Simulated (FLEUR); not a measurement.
# TaF₃: 7 runs along one coordinate

System: TaF₃ (Pm-3m, 4 atoms in the cell).
Method: Kohn-Sham DFT of a periodic cell, PBE, all-electron, no spin polarisation (FLEUR MaX-R8.1 (later development tree)).

The 7 runs differ only in the geometry, by an even scaling of the cell at fixed fractional positions. The structure derives from an entry of the Crystallography Open Database.

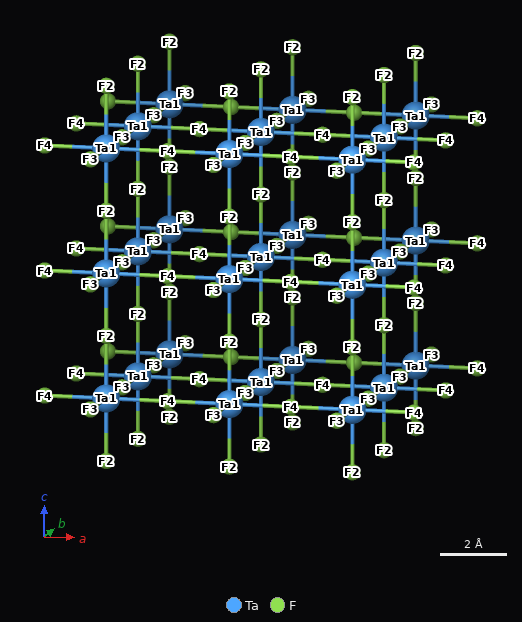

Figure 1. The structure of run 4 (ball-and-stick view of the cell of the calculation, repeated 2 × 2 × 2, seen slightly off an axis; bonded neighbours outside the cell are drawn too; atoms are numbered from 1 in the order of the input).

**Input of run 4**
```
<?xml version="1.0" encoding="UTF-8" standalone="no"?>
<fleurInput fleurInputVersion="0.39">
   <comment>
      TaF3                                                                                                
   </comment>
   <calculationSetup>
      <cutoffs Kmax="5.51" Gmax="17.1" GmaxXC="17.1" numbands="0"/>
      <scfLoop itmax="60" minDistance="0.00001" maxIterBroyd="15" imix="Anderson" alpha="0.05" precondParam="0.0" spinf="2.0" sdNocoIR="T"/>
      <coreElectrons ctail="T" frcor="F" kcrel="0" coretail_lmax="0"/>
      <xcFunctional name="pbe" relativisticCorrections="F"/>
      <magnetism jspins="1"/>
      <soc l_soc="F" theta="0.0" phi="0.0" spav="F"/>
      <expertModes spex="0" secvar="F"/>
      <geometryOptimization l_f="T" forcealpha="1.0" forcemix="BFGS" epsdisp="0.0005" epsforce="0.0002"/>
      <ldaU l_linMix="F" mixParam="0.05" spinf="1.0"/>
   </calculationSetup>
   <cell>
      <bzIntegration valenceElectrons="48.0" mode="hist" fermiSmearingEnergy="0.00183747">
         <kPointListSelection listName="default-1"/>
         <!-- k-points included here -->
         <xi:include xmlns:xi="http://www.w3.org/2001/XInclude" href="kpts.xml"> </xi:include>
      </bzIntegration>
      <!-- symmetry operations included here -->
      <xi:include xmlns:xi="http://www.w3.org/2001/XInclude" href="sym.xml"> </xi:include>
      <bulkLattice scale="1.0">
         <bravaisMatrix>
            <row-1>    7.3721995572895196     0.0000000000000000     0.0000000000000000</row-1>
            <row-2>    0.0000000000000000     7.3721995572895196     0.0000000000000000</row-2>
            <row-3>    0.0000000000000000     0.0000000000000000     7.3721995572895196</row-3>
         </bravaisMatrix>
      </bulkLattice>
   </cell>
   <atomSpecies>
      <species name="Tantalum (Ta)" element="Ta" atomicNumber="73">
         <mtSphere radius="2.04" gridPoints="697" logIncrement="0.019"/>
         <atomicCutoffs lmax="8" lnonsphr="6"/>
         <electronConfig flipSpins="F">
            <coreConfig>(1s1/2) (2s1/2) (2p1/2) (2p3/2) (3s1/2) (3p1/2) (3p3/2) (4s1/2) (3d3/2) (3d5/2) (4p1/2) (4p3/2) (4d3/2) (4d5/2)</coreConfig>
            <valenceConfig>(5s1/2) (5p1/2) (5p3/2) (6s1/2) (4f5/2) (4f7/2) (5d3/2) (5d5/2)</valenceConfig>
            <stateOccupation state="(5d3/2)" spinUp="0.600000" spinDown="0.600000"/>
            <stateOccupation state="(5d5/2)" spinUp="0.900000" spinDown="0.900000"/>
         </electronConfig>
         <energyParameters s="6" p="6" d="5" f="4"/>
         <lo type="SCLO" l="0" n="5" eDeriv="0"/>
         <lo type="SCLO" l="1" n="5" eDeriv="0"/>
         <lo type="SCLO" l="2" n="5" eDeriv="2"/>
         <lo type="SCLO" l="3" n="4" eDeriv="2"/>
      </species>
      <species name="Fluorine (F)" element="F" atomicNumber="9">
         <mtSphere radius="1.27" gridPoints="433" logIncrement="0.024"/>
         <atomicCutoffs lmax="8" lnonsphr="6"/>
         <electronConfig flipSpins="F">
            <coreConfig>(1s1/2)</coreConfig>
            <valenceConfig>(2s1/2) (2p1/2) (2p3/2)</valenceConfig>
            <stateOccupation state="(2p1/2)" spinUp="0.833333" spinDown="0.833333"/>
            <stateOccupation state="(2p3/2)" spinUp="1.666667" spinDown="1.666667"/>
         </electronConfig>
         <energyParameters s="2" p="2" d="3" f="4"/>
         <lo type="SCLO" l="0" n="2" eDeriv="2"/>
         <lo type="SCLO" l="1" n="2" eDeriv="2"/>
         <lo type="SCLO" l="2" n="3" eDeriv="2"/>
      </species>
   </atomSpecies>
   <atomGroups>
      <atomGroup species="Tantalum (Ta)">
         <relPos label="                   1">.0000000000 .0000000000 .0000000000</relPos>
         <force calculate="T" relaxXYZ="TTT"/>
      </atomGroup>
      <atomGroup species="Fluorine (F)">
         <relPos label="                   2">.0000000000 .0000000000 1.000/2.000</relPos>
         <relPos label="                   3">.0000000000 1.000/2.000 .0000000000</relPos>
         <relPos label="                   4">1.000/2.000 .0000000000 .0000000000</relPos>
         <force calculate="T" relaxXYZ="TTT"/>
      </atomGroup>
   </atomGroups>
   <output dos="F" band="F" slice="F">
      <checks vchk="F" cdinf="F"/>
      <bandDOS minEnergy="-.5*Htr" maxEnergy="0.5*Htr" sigma="0.015" storeEVData="T"/>
      <vacuumDOS vacdos="F" integ="F" star="F" nstars="0" locx1="0.0" locy1="0.0" locx2="0.0" locy2="0.0" nstm="0" tworkf="0.0"/>
      <unfoldingBand unfoldBand="F" supercellX="1" supercellY="1" supercellZ="1"/>
      <plotting iplot="0" polar="F">
         <plot TwoD="T" vec1="  1.0  0.0  0.0" vec2="  0.0  1.0  0.0" vec3="  0.0  0.0  1.0" zero="  0.0  0.0  0.0" file="plot"/>
      </plotting>
      <chargeDensitySlicing numkpt="0" minEigenval="0.0" maxEigenval="0.0" nnne="0" pallst="F"/>
      <specialOutput eonly="F"/>
      <moessbauerParams electricFieldGradient="T" isomerShift="T" coreHyperfine="T" valenceHyperfine="T"/>
      <magneticCircularDichroism mcd="F" energyLo="-10.0" energyUp="0.0"/>
   </output>
  <!-- We include the file relax.xml here to enable relaxations (see documentation) -->
  <xi:include xmlns:xi="http://www.w3.org/2001/XInclude" href="relax.xml"> <xi:fallback/> </xi:include>
</fleurInput>
```

Command:
```bash
inpgen -f crystal.txt -profile fastHighL; fleur_MPI
```

Run 2 has the same physical settings and fractional positions; its lattice vectors (Å) are:
```
   3.848475    0.000000    0.000000
   0.000000    3.848475    0.000000
   0.000000    0.000000    3.848475
```

**Results, with one run withheld**

```tsv
run	volume per atom (Å³)	free energy per atom, from the lowest run given (meV)
1	13.953	294.32
2	14.250	?
3	14.547	164.22
4	14.843	112.08
5	15.140	67.39
6	15.437	30.42
7	15.734	0.00
```

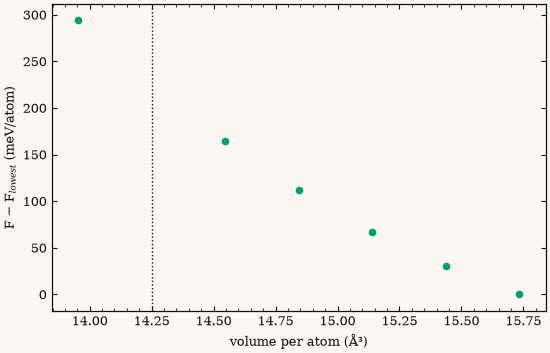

Figure 2. Free energy per atom of the runs given; the dotted line marks run 2.

Fit the runs given and predict run 2.

A cubic polynomial in V^(−2/3) (the Birch–Murnaghan form), fitted to the 6 runs given, misses them by at most 0.12 meV per atom. With x = V^(−2/3) − 0.16498 Å⁻², it reads F = 99.314 + 21143 x + 6.4194e+05 x² − 3.4851e+06 x³ (meV per atom). At run 2 it gives 224.85 meV per atom, and the run itself gives 224.48. The fit has no minimum inside this range.

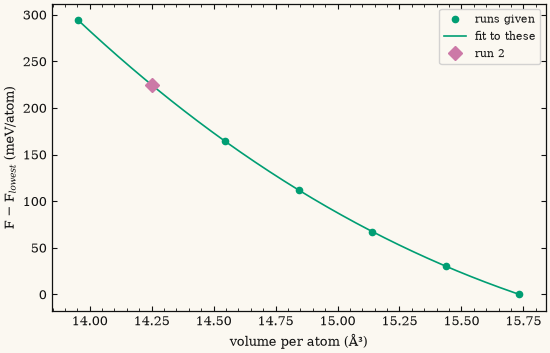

Figure 3. The fit and the withheld run.

**Output (run 2)**
```
Welcome to FLEUR        (www.flapw.de)
      MaX-Release 8.1          (www.max-centre.eu)

 ========== k-point set info ==========
 Selected k-point list: default-1
 k-point list type: mesh
 7 x 7 x 7
 Number of k points: 20

 ------------Calculation Setup---------------------------
 Number of MPI-tasks      :            1
 Number of PE/node        :            1
 Number of OMP-threads    :            1
 Most efficient MPI parallelization for:
           1           2           4           5          10          20
 Additional eigenvalue parallelization possible
 Number of basis functions:         1209
 Approximate size of matrices (H+S) per k-point:         0.022 GB
 --------------------------------------------------------

 Iteration:     1   Distance:      16.80228311 me/bohr^3

 Iteration:     2   Distance:      14.60183828 me/bohr^3

 Iteration:     3   Distance:       5.26965663 me/bohr^3

 Iteration:     4   Distance:       4.06288434 me/bohr^3

 Iteration:     5   Distance:       1.94874952 me/bohr^3

 Iteration:     6   Distance:       0.40363676 me/bohr^3

 Iteration:     7   Distance:       0.30579658 me/bohr^3

 Iteration:     8   Distance:       0.21893848 me/bohr^3

 Iteration:     9   Distance:       0.21410954 me/bohr^3

 Iteration:    10   Distance:       0.01025216 me/bohr^3

 Iteration:    11   Distance:       0.00763857 me/bohr^3

 Iteration:    12   Distance:       0.00116058 me/bohr^3

 Iteration:    13   Distance:       0.00042085 me/bohr^3

 Iteration:    14   Distance:       0.00014588 me/bohr^3

 Iteration:    15   Distance:       0.00001544 me/bohr^3

 Iteration:    16   Distance:       0.00001328 me/bohr^3

 Iteration:    17   Distance:       0.00000673 me/bohr^3

 ********************************************************************
 Run finished successfully
 Stop message:
   all done
 ********************************************************************
```

Notes: Spin–orbit coupling is left out, which matters for Ta.

Wall times with 4 atoms in the input: PBE equation of state (6 runs), 3 to 4 min each; PBE single point, 4.4 min. They ran on one thread of Arm Neoverse V1. The times give a sense of scale, and aren't a controlled comparison. The hosts were shared with other jobs, which can slow a run.
